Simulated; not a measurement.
Start from this file.

```cif
data_structure
_symmetry_space_group_name_H-M 'P 1'
_symmetry_Int_Tables_number 1
_cell_length_a 3.2316
_cell_length_b 3.9089
_cell_length_c 9.0244
_cell_angle_alpha 90.000
_cell_angle_beta 90.000
_cell_angle_gamma 90.000
_cell_volume 114.00
loop_
_atom_site_label
_atom_site_type_symbol
_atom_site_fract_x
_atom_site_fract_y
_atom_site_fract_z
_atom_site_occupancy
Cl1 Cl 0.00000 0.50000 0.71559 1
Cl2 Cl 0.50000 0.00000 0.28441 1
Cr1 Cr 0.00000 0.00000 0.09505 1
Cr2 Cr 0.50000 0.50000 0.90495 1
O1 O 0.50000 0.00000 0.95457 1
O2 O 0.00000 0.50000 0.04543 1
```

Q: Say what kind of structure these coordinates give.

A: Composition: CrClO. The symmetry is that of Pmmn (No. 59), on a primitive orthorhombic lattice. The cell has 6 atoms, namely 2 Cr, 2 Cl, 2 O. Cl sits among two Cr in a bent arrangement at 2.35 Å. About every Cr there are four O and two Cl (2.01 to 2.05 Å to O, 2.35 Å to Cl). Each O atom is coordinated by four Cr at 2.01 to 2.05 Å. The contacts within bonding distance build CrClO layers parallel to (001).

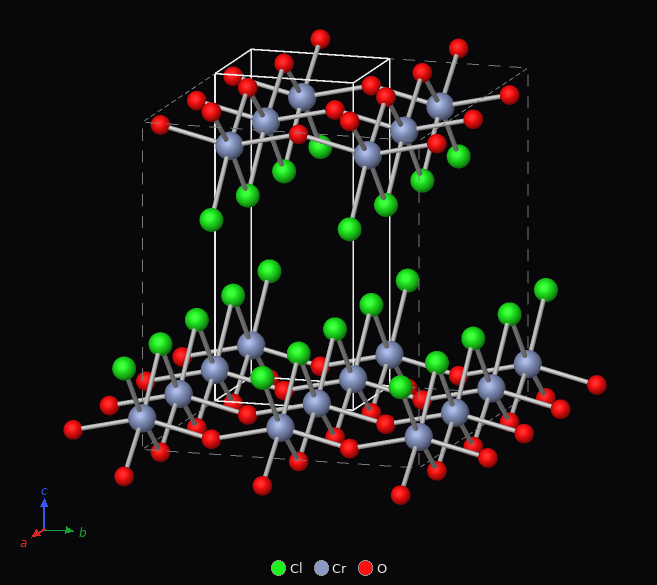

An orthographic ball-and-stick view of the structure, slightly off an axis. Solid lines give the conventional unit cell, repeated here 3×2×1 times. Some atoms of the next cells are drawn as well. Colours: chromium light blue, chlorine green, oxygen red.

The structure was taken from a structure listed in the Materials Project. The cell was then strained or its atoms displaced on purpose. It was set up as input for a calculation with the program.

Cost: the PBE fixed-volume relaxation with spin-orbit coupling behind this (6 atoms in its input) was stopped at its time limit after 3 min of wall time on 4 threads of Arm Neoverse V1, with a peak memory of 1.6 GiB. Launch command: `dft run input.yaml --threads 4 --pin off --max-ram 7168MiB --backend cpu --events-out ev --progress --plain --runs-dir out`. The host was shared, and the program was a development build.
